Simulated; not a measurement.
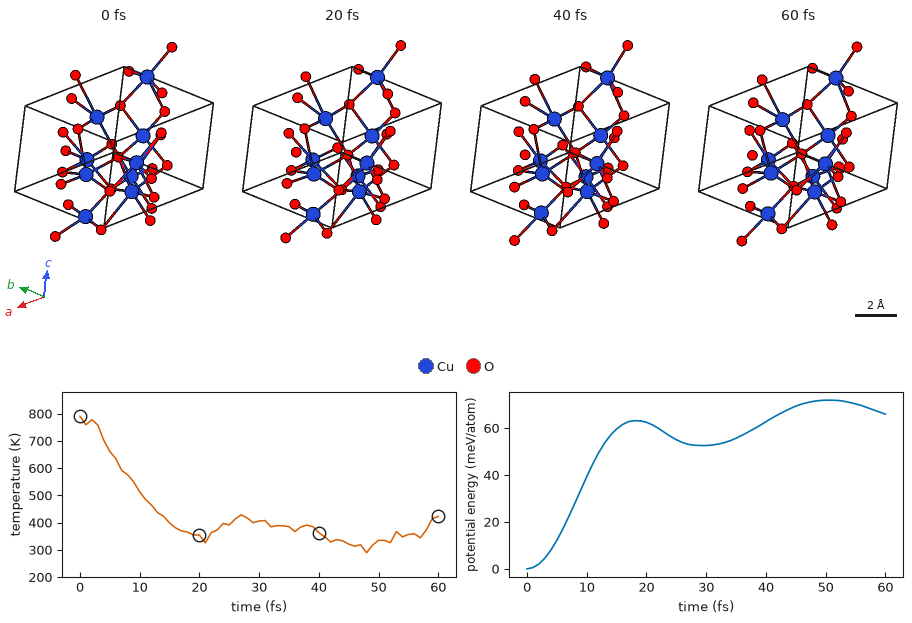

A Born-Oppenheimer molecular dynamics run of CuO with an interstitial O (17 atoms in the cell), 60 fs long. Frames and the history of the run. A ball-and-stick model of the simulation cell, seen from a free direction. Bonds to atoms that aren't drawn are left out.

Level of theory: DFT PBEsol, scalar-relativistic, plane waves, PAW. Set-up: plane-wave cutoff 420 eV; k-point mesh 2 × 2 × 2; Fermi-Dirac smearing 0.02 eV; spin collinear; low-accuracy preset; Langevin thermostat (NVT); set temperature 840 K; time step 1 fs; friction 0.005 per fs.

> Describe the run.

Root-mean-square distances from the starting positions over the second half, with the common drift of all atoms taken out: O 0.20 Å, Cu 0.15 Å. The run lasts only 60 fs, too short to tell vibration from diffusion. Over the second half the temperature averages 360 K (spread ±33 K). That is still far from the set 840 K: the thermostat hasn't settled it within this run. The potential energy still changes at the end, so equilibrium isn't shown. The potential energy in the second half lies on average 64.8 meV per atom above the first frame.

Limits of the set-up: the k-point mesh may be coarse for a cell with partly filled bands; the program's low-accuracy preset was used; the periodic images lie only 5.1 Å apart, so the values are limited by the cell's size.

PAW datasets: the set soft_1.

Time and hardware: the PBEsol dynamics run behind this (17 atoms in its input) needed 20 min on 2 threads of Arm Neoverse V2, with a peak memory of 0.62 GiB. Command: `dft run input.yaml --threads 2 --pin off --max-ram 5120MiB --backend cpu --events-out ev --progress --plain --runs-dir out`. The host was shared, so the time is rough. The program was a development build.
